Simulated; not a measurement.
## Electronic structure of Al2Cu in real space

The calculation's input:

```
crystal:
  lattice:
    - [4.0841721988, 0.0, 0.0306312915]
    - [0.0, 4.0841721988, 0.0]
    - [0.0213479606, 0.0, 2.8463947459]
  atoms:
    - { symbol: Al, position: [0.5, 0.0, 0.5] }
    - { symbol: Al, position: [0.0, 0.5, 0.5] }
    - { symbol: Cu, position: [0.0, 0.0, 0.0] }
basis:
  ecutwfc: 420
kpoints:
  mp_grid: { grid: [12, 12, 16] }
hamiltonian:
  xc: pbesol
scf:
  occupations: { method: gaussian, width: 0.15 }
output:
  forces: true
  stress: true
  eigenvalues: true
  write_density: true
  write_potential: true
  elf: true
  volumetric_format: npy
```

Run with:

```sh
dft run input.yaml --threads 1 --pin off --max-ram 2560MiB --backend cpu --events-out ev --progress --plain --runs-dir out
```

Below, planes, directions and counts refer to the conventional cell (a = 2.85 Å, b = 4.08 Å, c = 4.08 Å, α = 90.00°, β = 90.86°, γ = 90.00°).

Space group P2/m; a structure from a database of computed crystals, not necessarily the ambient phase; changed on purpose from its base cell (strain +0.0150 x Voigt [0, 0, 0, 0, 1, 0], atoms carried along); computed without spin polarisation.

Theory: DFT PBEsol, scalar-relativistic, plane waves, PAW.

The density is the valence pseudo-density of a PAW calculation; it isn't the true density close to the nuclei.

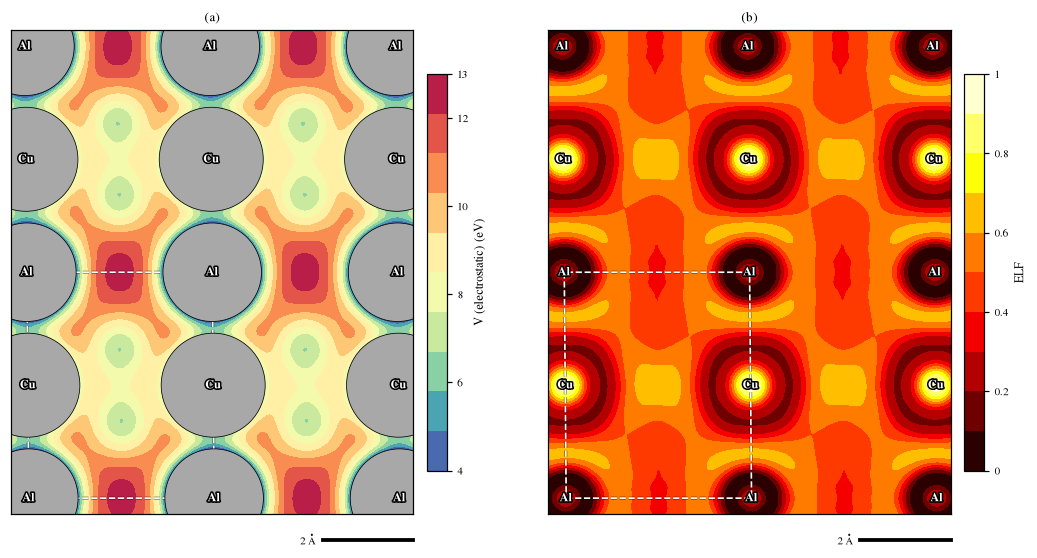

Figure 1. (a) electrostatic potential energy of an electron; (b) ELF on the (110) plane of the conventional cell. Grey discs cover the atomic cores in the potential map.

Q: Read the bonding off the picture.

A: Atoms in the plane: Al and Cu.
Al–Cu (2.49 Å): the ELF peaks at about 0.65 between the atoms.
The features right at Cu lie inside the PAW spheres, where the map follows smoothed inner orbitals and isn't to be read closely.
Outside the cores the potential energy rises away from the atoms and is highest about 2.0 Å from the nearest atoms; its zero is arbitrary.

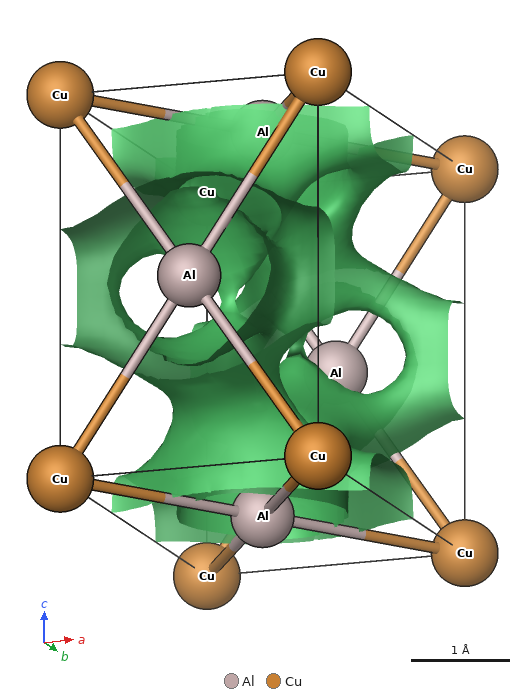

Figure 2. Isosurface of the ELF at 0.55 (green), seen at an oblique angle. Only the valence region is drawn (cores and ρ < 0.01 e/Å³ removed). Sticks mark near contacts.

Q: Where are the electrons localised?

A: The surface consists of one network that runs through the whole crystal, counted in one cell of 3 atoms. Any copies at cell faces, edges or corners count once. Profiles from the grid: Al–Cu (2.47 Å): the ELF peaks at about 0.65 between the atoms.

Q: Does the calculation give a band gap?

A: It has no gap at the Fermi level in this calculation.

The PBEsol single point behind this (3 atoms in its input) took 37 s of wall time on one thread of Arm Neoverse V2, with a peak memory of 0.66 GiB. The host was shared, so the time is rough. The program was a development build.
